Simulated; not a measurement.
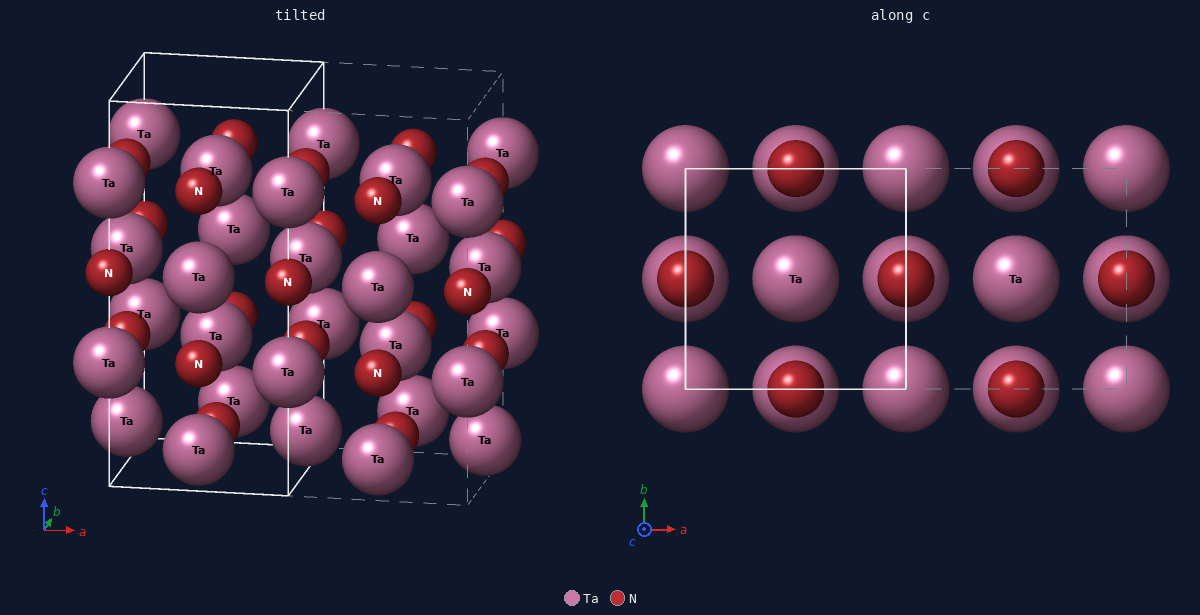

View slightly off an axis and along the c axis, drawn as a spheres-only model. Shown are 2×1×1 repeats of the conventional unit cell, one of them outlined in solid lines.

In words:

Formula: Ta4N3. It belongs to space group P4mm (No. 99) and has a primitive tetragonal lattice. Counting shared atoms by their share gives 8 Ta, 6 N, or 14 atoms.

The cell started as a structure listed in the Materials Project. The crystal was then opened or pressed together across a cut. It was run through an electronic-structure code as a DFT input.

At this level of theory the run's own cell isn't at rest (stretched, at -11 GPa and forces up to 1.2 eV/Å), so its distances can differ from those at equilibrium, the more so the softer the solid.

Run time: the PBEsol single point behind this (14 atoms in its input) took 8.7 s on 2 threads of AMD EPYC 9R45 (Zen 5), with a peak memory of 0.8 GiB. The host was shared, and the program was a development build.
